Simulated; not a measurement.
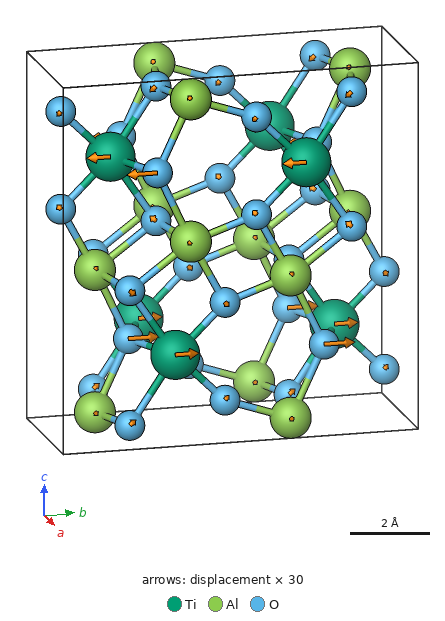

This is a relaxation of a crystal of TiAl2O5 (built on the database structure type). The starting structure is drawn; orange arrows show the displacements (the part carried along by the change of the cell is left out), 30 times their true length.

Style: ball-and-stick. Shown: the conventional cell (2 times the calculation's cell), slightly off an axis. Lengths and directions refer to the drawn axes.

Method: DFT, PBE, plane waves, PAW. Set-up: plane-wave cutoff 420 eV; k-point mesh 8 × 8 × 4; occupations fermi dirac; smearing width 0.02 eV; no spin polarisation; cell and atoms relaxed; force threshold 0.005 eV/Å.

What did the optimiser do to the structure, and how much energy did it gain?

Answer. After 9 accepted moves (11 points after the start) the energy has fallen by 5.5 meV per atom. The largest force component goes from 0.25 to 0.0014 eV/Å. Pressure: 5.79 GPa at the start and 0.00 GPa at the end. At 2 points the geometry stayed and the basis and grid were re-selected for the new cell (energy shift of 1.6 meV per atom at most each time). The largest moves relative to the cell, 0.028 Å, are those of O atoms. Largest moves by element: O 0.028 Å, Ti 0.022 Å, Al 0.004 Å. The volume changes by +3.0 %, with a 3.592 → 3.618 Å (+0.7 %), b 9.343 → 9.448 Å (+1.1 %), c 9.666 → 9.773 Å (+1.1 %). Some distances before and after: Al–O 2.073 → 2.110 Å, O–Ti 2.141 → 2.170 Å, Al–O 1.894 → 1.919 Å, Al–O 1.825 → 1.848 Å. The space group stays Cmcm (No. 63).

Timing: the PBE relaxation behind this (16 atoms in its input) took 29 s on one NVIDIA H100 GPU, with 2 threads of AMD EPYC 7R13 (Zen 3). The host was shared, so the time is rough. The program was a development build.
